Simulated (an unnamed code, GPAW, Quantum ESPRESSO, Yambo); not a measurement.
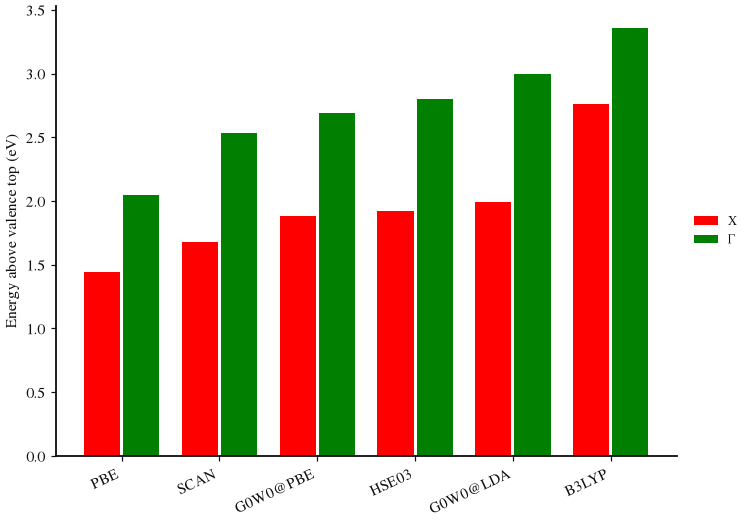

Lowest conduction level at each named k point, counted from the valence-band top at Γ, by several methods on one cell of zincblende AlAs, space group F-43m, 2 atoms in the primitive cell; cubic a = 5.661 Å. All runs are without spin-orbit coupling and carry no moments.

Q: How do the methods rank at X?

A: From low to high: PBE 1.44, SCAN 1.68, G0W0@PBE 1.88, HSE03 1.92, G0W0@LDA 1.99, B3LYP 2.76 eV. Too close to rank are G0W0@PBE against HSE03 (different programs, potentials and cutoffs) and HSE03 against G0W0@LDA (different programs, potentials and cutoffs).

Q: Do the methods agree on which of these conduction levels is lowest?

A: Yes: all put it at X.

| method | program | X (eV) | Γ (eV) |
| --- | --- | --- | --- |
| PBE | unnamed code | 1.44 | 2.05 |
| SCAN | Quantum ESPRESSO | 1.68 | 2.53 |
| G0W0@PBE | Yambo | 1.88 | 2.69 |
| HSE03 | unnamed code | 1.92 | 2.80 |
| G0W0@LDA | GPAW | 1.99 | 3.00 |
| B3LYP | unnamed code | 2.76 | 3.36 |

Settings. PBE: unnamed-code PAW, 8×8×8 k mesh, 420 eV cutoff, Fermi-Dirac smearing of 0.05 eV (unnamed code). SCAN: SG15 PBE 1.2, 6×6×6 k mesh, 1020 eV cutoff, Fermi-Dirac smearing of 0.05 eV (Quantum ESPRESSO 7.5). G0W0@PBE: PBE, SG15 PBE 1.2, 4×4×4 k mesh, 667 eV cutoff, fixed occupations (Yambo 5.3.0), G0W0 with frequency dependence of W plasmon pole, bands in the response 88, bands in the self-energy 88, cutoff of the response matrix 5 Ry and cutoff of exchange and Vxc 49 Ry. HSE03: unnamed-code PAW, 4×4×4 k mesh, 420 eV cutoff, Fermi-Dirac smearing of 0.05 eV (unnamed code). G0W0@LDA: LDA, the program's PAW data sets (release 1.2.1) made for this functional, 4×4×4 k mesh, 450 eV cutoff, Fermi-Dirac smearing of 0.001 eV (GPAW), G0W0 with response cutoff 250 eV, frequency model plasmon pole and response bands 407, extrapolated in the response cutoff. B3LYP: unnamed-code PAW, 4×4×4 k mesh, 420 eV cutoff, Fermi-Dirac smearing of 0.05 eV (unnamed code).

These are six of the 52 methods that were run on this cell. The runs come from different programs and meshes, which adds differences of its own. Spin-orbit coupling is left out, which matters for As. LDA, GGA and most meta-GGA functionals understate gaps. G0W0@PBE and G0W0@LDA: the k mesh is coarse, so the values aren't converged. HSE03 and B3LYP: the k mesh is coarse, so the values aren't converged, least of all with exact exchange. HSE03 and B3LYP: the PAW data sets were made with another functional. SCAN: the potentials were made for another functional. G0W0@LDA: the quasiparticle gap is taken among the few k points that were corrected. G0W0@LDA: the long-wavelength limit can be off by a per cent or two. The GW runs differ in bands or cutoffs. The GW values that aren't extrapolated fall short of the basis limit.

Wall time of the runs with 2 atoms in the input: PBE band structure in the unnamed code, 4.3 s on one thread; HSE03 single point in the unnamed code, 7.2 s on 2 threads; B3LYP band structure in the unnamed code, 5.9 min on 2 threads. They ran on various Arm Neoverse and Intel Xeon processors. Each time covers all that its run computed. The hosts were shared with other jobs. The unnamed code was a development build.
